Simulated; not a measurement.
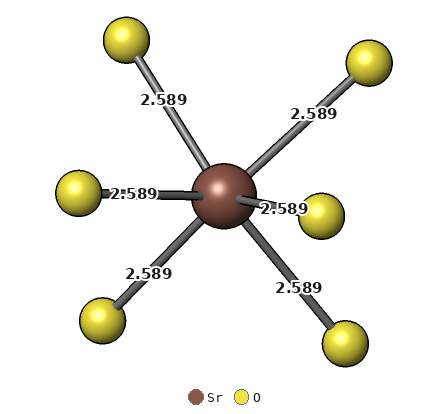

The surroundings of site Sr1 (at 0.333, 0.667, 0.250) in SrO (P6_3/mmc, No. 194), with bond lengths in Å.

The cell is taken from coordinates from a relaxation with DFT, PBE, plane waves, PAW.

```
CELL_PARAMETERS angstrom
3.57679 0.00000 0.00000
-1.78840 3.09760 0.00000
0.00000 0.00000 6.24297
ATOMIC_POSITIONS crystal
Sr 0.33333 0.66667 0.25000
Sr 0.66667 0.33333 0.75000
O 0.00000 0.00000 0.00000
O 0.00000 0.00000 0.50000
```

Bond valence s = exp((R0 − d)/b), R0 fitted to published crystal structures with b = 0.37 Å; R0 in Å: Sr2+–O 2.105.

Q: Calculate the bond-valence sum of Sr1 from the bonds drawn.

A: 6 × 0.270 = 1.62 v.u., against a formal valence of 2: underbonded (bonds long for this ion) by 0.38.

Q: And over the whole structure?

A:
```json
{"site": "Sr1", "x, y, z": "0.333, 0.667, 0.250", "formal valence": "+2", "bond-valence sum": "1.64", "difference": "-0.36"}
{"site": "O1", "x, y, z": "0.000, 0.000, 0.000", "formal valence": "−2", "bond-valence sum": "1.64", "difference": "-0.36"}
```

These sums include all anions within 5 Å. The global instability index (root mean square of the differences over all atoms) is 0.36 v.u.: above 0.2, which by the usual rule of thumb marks a strained structure, or a parameter that doesn't suit the bond. Cells relaxed with PBE tend to have slightly long bonds, which would lower such sums; a cell held at other lengths needn't follow.

Run time: the PBE relaxation behind this (4 atoms in its input) took 13 s of wall time on 2 threads of Arm Neoverse V2, with a peak memory of 0.36 GiB. The command was `dft run input.yaml --threads 2 --pin off --max-ram 2211MiB --backend cpu --events-out ev --progress --plain --runs-dir out`. The host was shared with other jobs. The program was a development build.
